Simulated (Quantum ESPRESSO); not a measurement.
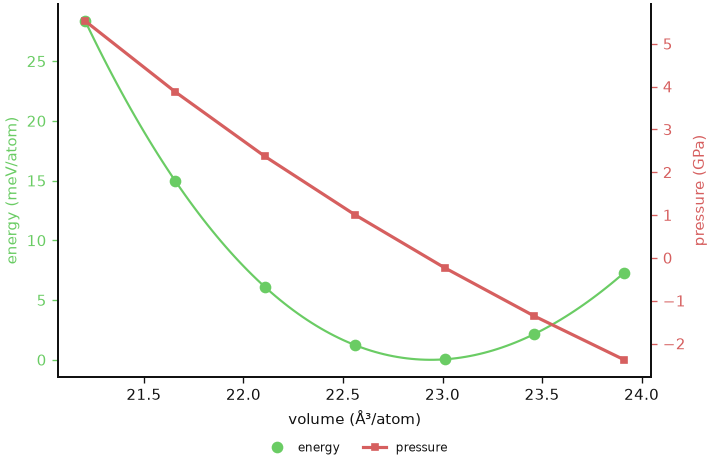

**Figure.** Energy and pressure against volume for YZn, space group Pm-3m (No. 221).

A third-order Birch–Murnaghan fit gives V0 = 22.94 Å³/atom, B0 = 60.8 GPa and B′ = 3.9. The energy is 28.36 meV/atom at volume 21.21 Å³/atom and 7.29 meV/atom at 23.91 Å³/atom; the lowest computed point is at volume 23.01 Å³/atom (0.04 meV/atom). The pressure falls from 5.53 GPa at volume 21.21 Å³/atom to −2.38 GPa at 23.91 Å³/atom, and changes sign near 22.93 Å³/atom.

How it was computed, with Quantum ESPRESSO 7.5: plane-wave DFT, no spin polarisation; energies at scaled volumes of the given cell, shape and fractions fixed, counted from the fit's minimum, third-order Birch-Murnaghan fit. Level: PBE.

k mesh 8×8×8; occupations Fermi–Dirac; smearing width 0.05 eV; potentials SSSP 1.3 efficiency PBE; wave cutoff 748.3 eV; density cutoff 5987 eV.

Cell as given: a = 3.560 Å, b = 3.560 Å, c = 3.560 Å, α = 90.00°, β = 90.00°, γ = 90.00°; 2 atoms.

The PBE equation of state behind this (2 atoms in its input) took 3.6 min of wall time on one thread of Arm Neoverse V1. The command was `OMP_NUM_THREADS=1 pw.x -in pw.in > pw.out`. The host was shared with other jobs, which can slow a run.
